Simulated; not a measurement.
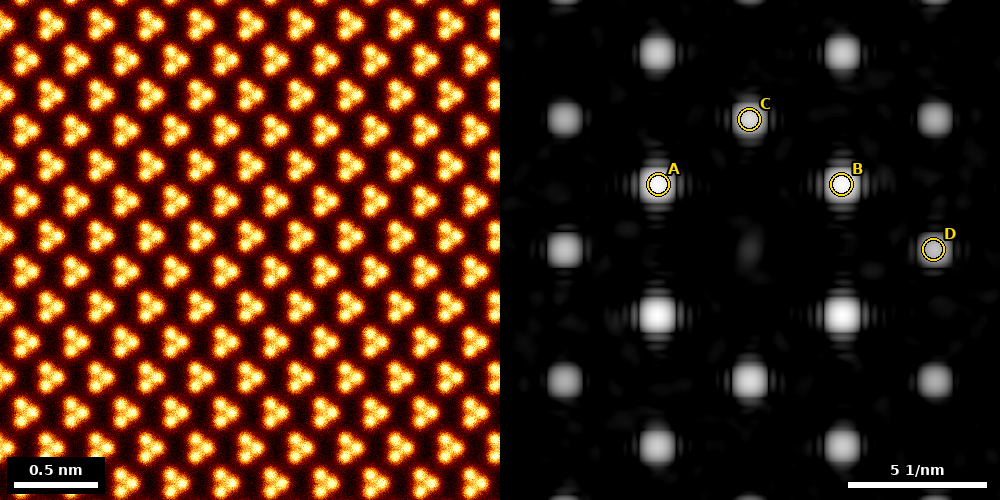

Integrated-DPC-like image of a crystal. Simulated as the projected potential of neutral atoms (B = 0.5 Å²) blurred by a 0.50 Å probe, the thin-sample limit of integrated differential phase contrast. Shot noise was added.

The right panel is the modulus of the image's Fourier transform on a logarithmic scale.

Which lattice spacings do the marked spots stand for, and what angle do A and B enclose?

A: 2.4 Å, B: 2.4 Å, C: 2.1 Å, D: 1.5 Å; A and B enclose about 109°.

The crystal is Ga (I-43d, No. 220) along [110]; the spots are (1 -1 -2), (1 -1 2), (2 -2 0) and (004). Atomic positions: the geometry relaxed with the program, DFT r2SCAN, scalar-relativistic, plane waves, PAW.

Time and hardware: the r2SCAN cell relaxation behind this (6 atoms in its input) took 84 s of wall time on one thread (processor not recorded). The program was a development build.
